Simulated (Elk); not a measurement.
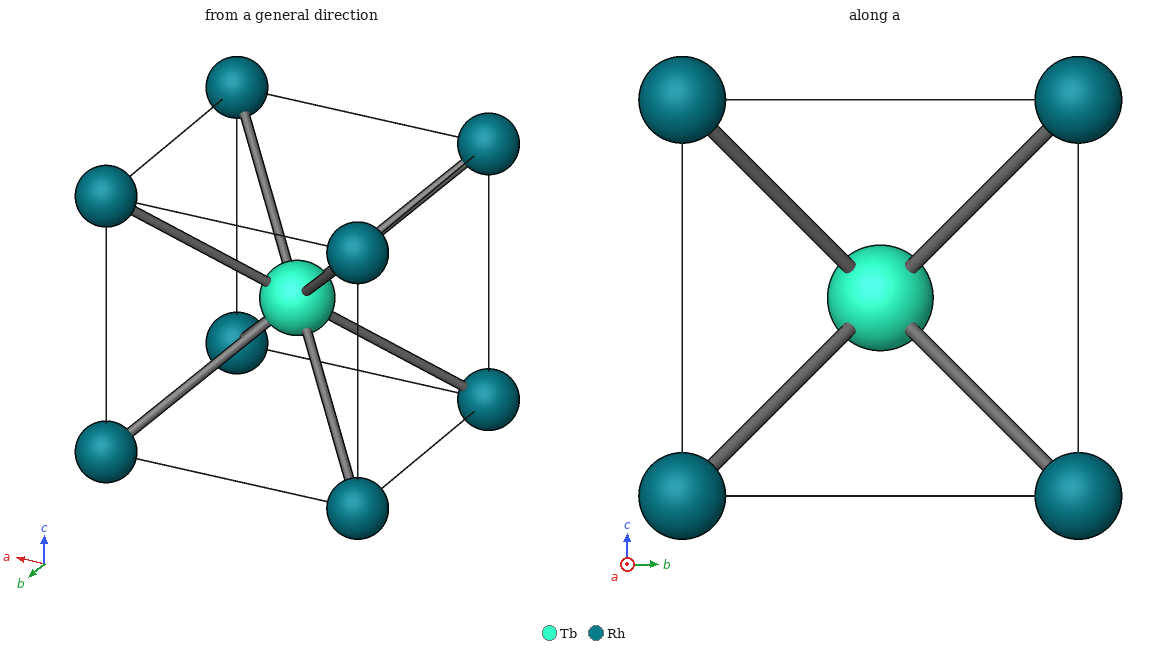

Shown here is a ball-and-stick view of the crystal, taken from a general direction and along the a axis. Thin lines show the conventional unit cell, with boundary atoms drawn in all their periodic places.

Size of the cell: a = 3.48 Å, b = 3.48 Å, c = 3.48 Å, α = 90.00°, β = 90.00°, γ = 90.00°.

> Formula?

TbRh. The cell holds 1 Tb, 1 Rh, counting shared atoms by their share.

> Determine the space group.

Pm-3m (No. 221), with Tb on 1b and Rh on 1a.

> What structure family is shown?

Caesium chloride (CsCl, B2) type.

> What are the neighbours of Tb?

Eight Rh in a cubic arrangement at about 3.0 Å.

> How far does the bonding extend?

The bonds build a three-dimensional framework.

Origin of the cell: a structure as deposited in the Crystallography Open Database. The cell was then strained or its atoms displaced on purpose. It was the input of a calculation with Elk.

Cost: the Elk run behind this (2 atoms in its input) took 4.3 min of wall time on one thread (processor not recorded).
